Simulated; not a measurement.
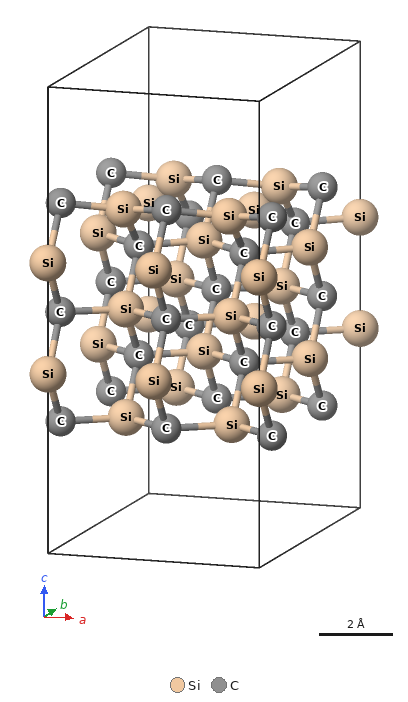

Figure 1. The structure as given in the input (ball-and-stick view of the 1 × 2 repeat of the cell, with the vacuum cut short, seen slightly off an axis). An atom can appear more than once, as a periodic image. Near neighbours in the periodic cell (some may lie outside the picture): Si has 3 C at 1.77 to 1.89 Å; C has 3 Si at 1.77 to 1.89 Å; Si has 4 C at 1.85 to 1.93 Å; C has 4 Si at 1.85 to 1.93 Å.

**Single-point calculation, with input and output: SiC**

SiC (slab, 20 atoms in the cell), computed with DFT, r2SCAN, plane waves, PAW, no spin polarisation.

The structure derives from an entry of the Crystallography Open Database. Figures and captions count atoms from 1; the log counts them from 0 in places.

## Output
```
Warning: the atoms were moved onto the symmetric positions of the space group found under crystal.symmetry.tolerance 1.0e-5 (fractional; no operation is sought that the atoms, as they stand in a round, miss by more than twice it, and no atom is moved by as much as it), and the run uses the moved positions. Before a round's move an operation carried an atom to 8.48e-5 Å from where it should land, the largest such distance. Atom 18 (counting from 0) moved farthest, by 4.24e-5 Å; the longest move in fractions of the cell, of whichever atom, is 0.61 of the tolerance, in 1 round. To run the atoms as typed, lower crystal.symmetry.tolerance until the operations that they miss are no longer found, or set crystal.symmetry.detect: false (a key that needs symmetry detection or time reversal refuses this as the deck is read). The positions used, in the order of the run's atom list: position: [0.25, 0.5, 0.3544302111]; position: [0.75, 0.5, 0.3544302111]; position: [0.5, 0.25, 0.3544302111]; position: [0.0, 0.25, 0.3544302111]; position: [0.5, 0.0, 0.4272151056]; position: [0.0, 0.0, 0.4272151056]; position: [0.75, 0.75, 0.4272151056]; position: [0.25, 0.75, 0.4272151056]; position: [0.74998425355, 0.491681838, 0.49921912845]; position: [0.24998425355, 0.491681838, 0.49921912845]; position: [-1.6697799999995834e-5, 0.24367726965, 0.5006530688499999]; position: [0.4999833022, 0.24367726965, 0.5006530688499999]; position: [-2.473549999998478e-5, -0.003453883450000012, 0.57558865755]; position: [0.49997526449999996, -0.003453883449999988, 0.57558865755]; position: [0.24997573025, 0.7518259534, 0.57333778505]; position: [0.74997573025, 0.7518259534, 0.57333778505]; position: [0.24996332954999997, 0.4470517809, 0.6341464217499999]; position: [0.7499633295500001, 0.4470517809, 0.6341464217499999]; position: [0.49996445870000006, 0.25341224835, 0.6454421077]; position: [-3.554129999998658e-5, 0.25341224835, 0.6454421077];
Engine: dft, x86_64-unknown-linux-gnu
Pseudopotentials: kind: paw
Pseudopotential: Si, paw, valence charge 4, recommended cutoff 500 eV (meta_gga), Si.paw
Pseudopotential: C, paw, valence charge 4, recommended cutoff 500 eV (meta_gga), C.paw
Functional definition: r2SCAN
  parameter k0 = 0.174
  parameter k1 = 0.065
  parameter a1 = 4.9479
  exchange = r2scan_x(k0 = k0, k1 = k1, a1 = a1)
  correlation = r2scan_c
Crystal: 20 atoms, lattice volume = 567.909 Å³
Basis set: ecut = 500 eV, 14397 PW (Γ), exchange–correlation on 180×128×640 points (64 copies of the dense FFT grid, shifted against one another)
Bands: 60, of which v1, the nominal top of the filled ones, is band 40 counted from 1 (39 counted from 0)
Symmetry: 2 space group operations
Space group: P1 (ITA 1), of the structure as read, at distance tolerance 8.3e-5 Å
k-points: 37 of 72 (time reversal used)
Non-local potential: Si, projectors of the file, l = 0: 2, l = 1: 2, l = 2: 2
Non-local potential: C, projectors of the file, l = 0: 2, l = 1: 2, l = 2: 1
PAW form: soft (Blöchl's): semilocal exchange-correlation on the pseudo side does not see the compensation charge
PAW frozen core: Si, regenerated for the run's functional (the file was generated under x = pbe(κ = 0.804, μ = 0.2195149727645171), c = pbe(β = 0.06672455060314922))
PAW frozen core: C, regenerated for the run's functional (the file was generated under x = pbe(κ = 0.804, μ = 0.2195149727645171), c = pbe(β = 0.06672455060314922))
PAW one-centre angular grid: Si, 302 points (default); XC on 160 Gauss nodes
PAW one-centre angular grid: C, 302 points (default); XC on 239 of its mesh's 2573 points in the sphere
Initial density: superposition of atomic densities (neutral atoms: chi_scale 0, normalization atom), corrected by the library's trained network
Initial wavefunctions: pseudopotential atomic-orbital guess
Functional: x = r2scan, c = r2scan; τ floored in thin density (d = 2e-4 eV/Å³)
SCF iter   1: F=—  HF=-8900.883494 eV  |F-HF|=—  |Δ(HF+E_count)|=         —  Δρ=7.95e-3  dr2=6.80e-1  dr2_τ=1.83e0  ethr=1.77e-3  p=0.038 e·Å  D=1.20e-2 V/Å  ΔV_dip=-0.25 eV  dr2_dipole=4.68e-2  V_vac-E_F(+/−)=4.89/5.14 eV  ⟨swp⟩=11.4  Hψ=15250  notcnv=0  defer=275
efield: sawtooth ramp at fractional position 0.9799 (placed from the atoms, in the widest stretch of the axis that holds none; the zero of the levels goes with the place), width 0.0400; the density the first Hamiltonian is built on has a dipole p = 0.038 e·Å; the dipole correction subtracts the counter field D = 1.20e-2 V/Å, which shifts the + side's vacuum level by -0.25 eV against the − side's; the planar-averaged density in the ramp window peaks in size at 2.7e-5 e/Å³
preconditioner: auto → Resta (q_TF=auto, 1.968 Å⁻¹)  ε∞=2.5  [insulator: Δε(μ)=0.314 eV  Ē_g=11.428 eV  σ=0.050 eV  W_gap=1.00  n_scr=72 (ndim 8)  ℏωp=13.9 eV  f_vac=0.538  D(μ)=0.00/eV (n_scr^D=0)  ε∞_Penn≈2.5  vacuum switching on, ρ_ref=9.5e-3 e/Å³]
SCF iter   2: F=—  HF=-8901.183214 eV  |F-HF|=—  |Δ(HF+E_count)|=   3.00e-1  Δρ=4.44e-3  dr2=1.86e-1  dr2_τ=1.30e-2  ethr=8.50e-4  p=-0.082 e·Å  D=-2.62e-2 V/Å  ΔV_dip=0.55 eV  dr2_dipole=5.65e-2  V_vac-E_F(+/−)=5.32/4.76 eV  ⟨swp⟩=2.8  Hψ=4060  notcnv=0  defer=550
preconditioner: auto → LDOS  [insulator: Δε(μ)=0.055 eV  Ē_g=11.370 eV  σ=0.050 eV  W_gap=0.55  n_scr=72 (ndim 8)  ℏωp=13.9 eV  f_vac=0.539  D(μ)=1.87/eV (n_scr^D=4)  ε∞_Penn≈2.5  β→1.0]
SCF iter   3: F=—  HF=-8901.162816 eV  |F-HF|=—  |Δ(HF+E_count)|=   2.04e-2  Δρ=1.59e-3  dr2=1.69e-2  dr2_τ=5.50e-4  ethr=2.32e-4  p=-0.025 e·Å  D=-7.85e-3 V/Å  ΔV_dip=0.17 eV  dr2_dipole=2.27e-4  V_vac-E_F(+/−)=5.13/4.97 eV  ⟨swp⟩=2.8  Hψ=2980  notcnv=0  defer=550
SCF iter   4: F=—  HF=-8901.163895 eV  |F-HF|=—  |Δ(HF+E_count)|=   1.08e-3  Δρ=6.64e-4  dr2=5.35e-3  dr2_τ=4.33e-4  ethr=2.11e-5  p=-0.037 e·Å  D=-1.19e-2 V/Å  ΔV_dip=0.25 eV  dr2_dipole=6.36e-4  V_vac-E_F(+/−)=5.25/5.00 eV  ⟨swp⟩=2.1  Hψ=3381  notcnv=0  defer=547
SCF iter   5: F=—  HF=-8901.162910 eV  |F-HF|=—  |Δ(HF+E_count)|=   9.85e-4  Δρ=1.54e-4  dr2=2.86e-4  dr2_τ=1.05e-5  ethr=6.68e-6  p=-0.028 e·Å  D=-9.05e-3 V/Å  ΔV_dip=0.19 eV  dr2_dipole=6.07e-5  V_vac-E_F(+/−)=5.20/5.01 eV  ⟨swp⟩=2.0  Hψ=2989  notcnv=0  defer=547
SCF iter   6: F=—  HF=-8901.162991 eV  |F-HF|=—  |Δ(HF+E_count)|=   8.11e-5  Δρ=5.90e-5  dr2=5.43e-5  dr2_τ=1.41e-6  ethr=3.57e-7  p=-0.027 e·Å  D=-8.47e-3 V/Å  ΔV_dip=0.18 eV  dr2_dipole=6.68e-6  V_vac-E_F(+/−)=5.20/5.02 eV  ⟨swp⟩=2.7  Hψ=3524  notcnv=0  defer=547
SCF iter   7: F=—  HF=-8901.163024 eV  |F-HF|=—  |Δ(HF+E_count)|=   3.34e-5  Δρ=2.56e-5  dr2=6.79e-6  dr2_τ=4.69e-7  ethr=6.78e-8  p=-0.025 e·Å  D=-8.02e-3 V/Å  ΔV_dip=0.17 eV  dr2_dipole=4.01e-9  V_vac-E_F(+/−)=5.20/5.03 eV  ⟨swp⟩=2.2  Hψ=3383  notcnv=0  defer=547
SCF iter   8: F=—  HF=-8901.163026 eV  |F-HF|=—  |Δ(HF+E_count)|=   1.14e-6  Δρ=7.04e-6  dr2=3.15e-7  dr2_τ=2.72e-8  ethr=8.49e-9  p=-0.025 e·Å  D=-7.98e-3 V/Å  ΔV_dip=0.17 eV  dr2_dipole=1.62e-8  V_vac-E_F(+/−)=5.20/5.03 eV  ⟨swp⟩=2.1  Hψ=2981  notcnv=0  defer=547
SCF iter   9: F=-8901.163026 eV  HF=-8901.163026 eV  |F-HF|=1.06e-8  |Δ(HF+E_count)|=   3.48e-7  Δρ=2.85e-6  dr2=6.20e-8  dr2_τ=6.12e-9  ethr=1.25e-10  p=-0.025 e·Å  D=-7.98e-3 V/Å  ΔV_dip=0.17 eV  dr2_dipole=2.58e-9  V_vac-E_F(+/−)=5.20/5.03 eV  ⟨swp⟩=29.2  Hψ=19739  notcnv=0
SCF 1 converged in 9 iterations: F = -8901.163026 eV  dr2 = 6.20e-8
  greatest PAW one-centre occupation: 0.670 electrons in one spin orbital (limit 2), on the C atom at site 19 (counted from 0), in its partial waves of l = 0
SCF converged after 9 iterations
Free energy (F): -8901.163026 eV
Harris-Foulkes:  -8901.163026 eV  (|F-HF|=1.06e-8)
Internal energy: -8901.162693 eV  (E = F + TS)
E sigma→0 (E₀):  -8901.162860 eV
Entropy (-TS):   -0.000333 eV (-0.017 meV/atom)
Fermi energy:    0.483721 eV
Dipole field:    D = -0.008018 V/Å  (p = -0.025165 e·Å, saw-weighted, corrected)
Work function:   Φ+ = 5.1989 eV   Φ− = 5.0292 eV
Levels:          The Fermi level and band energies are counted from a zero that moves with the ramp; work functions are not
--- Per-component energies (eV) ---
  E_band       = -498.156851
  E_kinetic    = 1331.817047
  E_local      = -32270.626320  (includes V_loc(G=0)·N_el)
  E_nonlocal   = 504.222550
  E_hartree    = 15568.793098
  E_xc         = -1000.066434
  E_vxc        = -1169.438592  (∫ρ·V_xc dr)
  E_paw        = -6200.449998  (= ΣΔE_a)
  E_vpaw       = -88.445308  (= ΣTr[D̂ρ^β])
  E_aug_tail   = 0.000083  (compensation charges beyond the density's cutoff)
  E_vtau       = 56.734867  (kinetic-family band-sum trace: ∫τ·v_τ [+ j·A + Jᵃ·Aᵃ] dr)
  E_efield     = 0.000101  (sawtooth field / dipole correction)
  E_vefield    = -0.010228  (∫n·V_field dr)
  E_ewald      = 13166.159246
  E_core_change = -1.012067  (= ΣΔE_core)
  E_smearing   = -0.000333  (= −TS)
  E_closure    = -0.000000  (closes the sum)
  Σ components = -8901.163026   (vs F -8901.163026, Δ=0.00e0)
--- Forces (eV/Å), atoms counted from 1 ---
  atom   1  Si    -0.00009279    -3.24377946     1.88348495
  atom   2  Si    -0.00009279    -3.24377946     1.88348495
  atom   3  C      0.00007487     2.10392505    -0.54706966
  atom   4  C      0.00007487     2.10392505    -0.54706966
  atom   5  Si    -0.00033273     0.31790186    -0.91442416
  atom   6  Si    -0.00033273     0.31790186    -0.91442416
  atom   7  C     -0.00028600     0.82047884    -0.41868007
  atom   8  C     -0.00028600     0.82047884    -0.41868007
  atom   9  Si     0.00001646     0.00403510     0.00192779
  atom  10  Si     0.00001646     0.00403510     0.00192779
  atom  11  C      0.00025490     0.00183708    -0.00517270
  atom  12  C      0.00025490     0.00183708    -0.00517270
  atom  13  Si     0.00001074    -0.00416683     0.00391863
  atom  14  Si     0.00001074    -0.00416683     0.00391863
  atom  15  C     -0.00010761    -0.00104390    -0.00388895
  atom  16  C     -0.00010761    -0.00104390    -0.00388895
  atom  17  Si     0.00047320    -0.00000637     0.00020782
  atom  18  Si     0.00047320    -0.00000637     0.00020782
  atom  19  C     -0.00000995     0.00080030    -0.00022170
  atom  20  C     -0.00000995     0.00080030    -0.00022170
  max |Σ_I F_I| component: 1.64e-4 eV/Å
--- Band table (eV; the first three rows and the last of 37) ---
  k-point 0: bands = ["-16.3153", "-15.0546", "-13.3501", "-13.1117", "-13.0748", "-12.3968", "-11.8911", "-11.6680", "-11.2818", "-10.8362", "-8.2495", "-8.1295", "-7.4392", "-7.2104", "-7.1803", "-6.5641", "-6.5509", "-5.8976", "-5.5618", "-5.0588", "-4.9175", "-4.4849", "-4.2956", "-3.9602", "-3.6672", "-3.5910", "-3.4971", "-3.2443", "-2.9618", "-2.9001", "-2.8169", "-2.7523", "-2.7176", "-1.6748", "-0.8834", "-0.5964", "-0.4251", "-0.3247", "-0.1576", "0.2499", "0.5356", "0.6603", "1.6284", "2.1785", "2.2864", "3.4509", "3.6207", "3.7943", "4.5557", "5.0021", "5.0264", "5.7335", "5.7692", "5.8013", "6.2003", "6.2517", "6.9013", "6.9781", "7.1638", "7.3560"]
  k-point 1: bands = ["-16.2334", "-14.9805", "-13.3004", "-13.0651", "-13.0406", "-12.3580", "-11.9321", "-11.8550", "-11.5284", "-10.8107", "-8.0820", "-7.9103", "-7.6255", "-7.4722", "-7.2813", "-6.9595", "-6.8689", "-6.3489", "-5.1616", "-4.7056", "-4.4957", "-4.2621", "-4.1655", "-4.0964", "-3.9787", "-3.6435", "-3.6043", "-3.3437", "-2.7858", "-2.7708", "-2.7696", "-2.5853", "-2.5286", "-1.6768", "-0.9682", "-0.5714", "-0.4308", "-0.4183", "-0.2669", "0.2861", "0.5862", "0.8118", "1.6688", "2.2923", "2.6730", "3.4036", "3.6188", "3.9155", "4.4032", "5.0940", "5.2185", "5.8220", "5.8885", "6.1960", "6.2374", "6.2498", "6.7472", "6.8553", "7.0124", "7.3471"]
  k-point 2: bands = ["-15.9889", "-14.7617", "-13.1639", "-12.9666", "-12.9382", "-12.6552", "-12.2535", "-11.9582", "-11.7591", "-10.7419", "-8.1986", "-7.9374", "-7.9162", "-7.7419", "-7.4266", "-7.4261", "-7.2500", "-6.7309", "-4.7729", "-4.6153", "-4.4565", "-4.1796", "-4.1404", "-3.9311", "-3.8866", "-3.5194", "-3.4193", "-3.1457", "-2.7007", "-2.6338", "-2.4834", "-2.4668", "-2.1564", "-1.6992", "-1.2203", "-0.8495", "-0.6338", "-0.3826", "-0.0758", "0.3621", "0.7053", "1.2546", "1.5851", "2.5972", "3.3339", "3.5959", "3.7656", "4.2608", "4.5611", "5.3076", "5.3640", "6.0698", "6.1276", "6.1900", "6.3777", "6.5667", "6.6479", "6.9150", "7.4897", "7.5879"]
  k-point 36: bands = ["-14.2818", "-14.2818", "-13.6344", "-13.6344", "-13.2067", "-13.2067", "-12.6477", "-12.6477", "-11.7778", "-11.7778", "-7.6203", "-7.6203", "-7.3606", "-7.3606", "-6.8066", "-6.8066", "-6.1832", "-6.1832", "-5.7970", "-5.7969", "-4.9379", "-4.9378", "-4.4686", "-4.4685", "-3.9766", "-3.9766", "-3.8299", "-3.8298", "-2.4639", "-2.4639", "-2.1645", "-2.1644", "-2.0253", "-2.0253", "-1.8592", "-1.8591", "-0.3286", "-0.3285", "0.2338", "0.2338", "1.1512", "1.1512", "2.5660", "2.5660", "5.2317", "5.2318", "5.7842", "5.7842", "6.2623", "6.2624", "6.5908", "6.5910", "6.6881", "6.6882", "7.1127", "7.1128", "7.6767", "7.6767", "7.9077", "7.9077"]
```

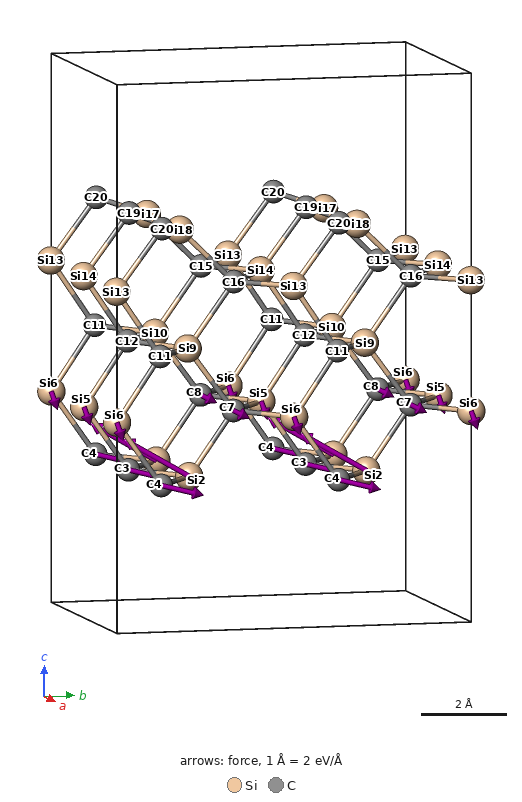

Figure 2. Forces on the atoms as pink arrows (ball-and-stick view of the 1 × 2 repeat of the cell, with the vacuum cut short, seen slightly off an axis; atoms are numbered from 1 in the order of the input); the smallest are left out. The largest act on Si1, Si2 (3.75 eV/Å); C3, C4 (2.17 eV/Å). The geometry is not a stationary point of this energy.

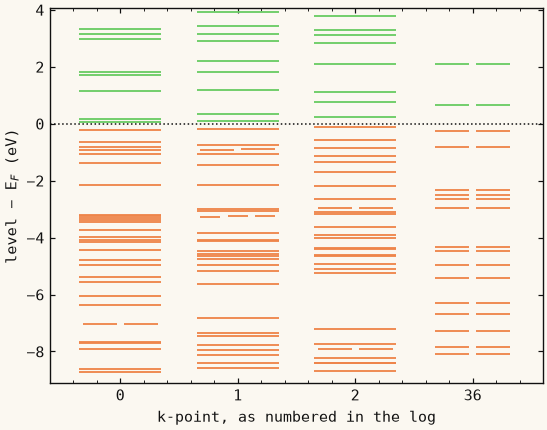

Figure 3. Kohn–Sham levels near the Fermi level (dotted) at the few k-points that the log prints; levels within 0.02 eV of each other stand side by side. Among these points the highest filled and lowest empty levels are 0.17 eV apart; the gap on the full mesh, 0.12 eV, has an edge at a point that isn't printed.

The run was set up as follows.

## Input
```yaml
crystal:
  lattice:
    - [6.1607243544, 0.0, 0.0]
    - [0.0, 4.356289968, 0.0]
    - [0.0, 0.0, 21.1607243544]
  atoms:
    - { symbol: Si, position: [0.25, 0.5, 0.3544302111] }
    - { symbol: Si, position: [0.75, 0.5, 0.3544302111] }
    - { symbol: C, position: [0.5, 0.25, 0.3544302111] }
    - { symbol: C, position: [0.0, 0.25, 0.3544302111] }
    - { symbol: Si, position: [0.5, 0.0, 0.4272151056] }
    - { symbol: Si, position: [0.0, 0.0, 0.4272151056] }
    - { symbol: C, position: [0.75, 0.75, 0.4272151056] }
    - { symbol: C, position: [0.25, 0.75, 0.4272151056] }
    - { symbol: Si, position: [0.7499841508, 0.4916812175, 0.4992194342] }
    - { symbol: Si, position: [0.2499843563, 0.4916824585, 0.4992188227] }
    - { symbol: C, position: [-1.61718e-05, 0.2436770208, 0.500653217] }
    - { symbol: C, position: [0.4999827762, 0.2436775185, 0.5006529207] }
    - { symbol: Si, position: [-2.46209e-05, -0.0034536874, 0.5755882465] }
    - { symbol: Si, position: [0.4999751499, -0.0034540795, 0.5755890686] }
    - { symbol: C, position: [0.2499748783, 0.7518248159, 0.5733371431] }
    - { symbol: C, position: [0.7499765822, 0.7518270909, 0.573338427] }
    - { symbol: Si, position: [0.2499609405, 0.4470557229, 0.6341463488] }
    - { symbol: Si, position: [0.7499657186, 0.4470478389, 0.6341464947] }
    - { symbol: C, position: [0.4999626232, 0.2534178962, 0.645440567] }
    - { symbol: C, position: [-3.37058e-05, 0.2534066005, 0.6454436484] }
basis:
  ecutwfc: 500
kpoints:
  mp_grid: { grid: [8, 9, 1] }
hamiltonian:
  xc: r2scan
scf:
  occupations: { method: gaussian, width: 0.05 }
output:
  forces: true
  eigenvalues: true
efield:
  axis: 3
  dipole_correction: true
  ramp_width: 0.04
```

Launched with:
```bash
dft run input.yaml --threads 4 --pin off --max-ram 10240MiB --backend cpu --events-out ev --progress --plain --runs-dir out
```

## Summary

```tsv
quantity	value
outcome	converged
electrons treated	80
free energy	−8901.1630 eV
Fermi energy	0.484 eV
gap on the k-point mesh	0.12 eV
largest force (length of the vector)	3.751 eV/Å
hardware	4 threads of Intel Xeon @ 2.50GHz (Skylake/Cascade Lake), 192 GiB of memory available, shared host
wall time	79 s (CPU time 5 min)
peak memory	2.7 GiB
```

## Remarks

Settings noted for this run: kpoints.mp_grid.grid set to [8, 9, 1] (from [5, 6, 1]). The program warns: the structure was made exactly symmetric.
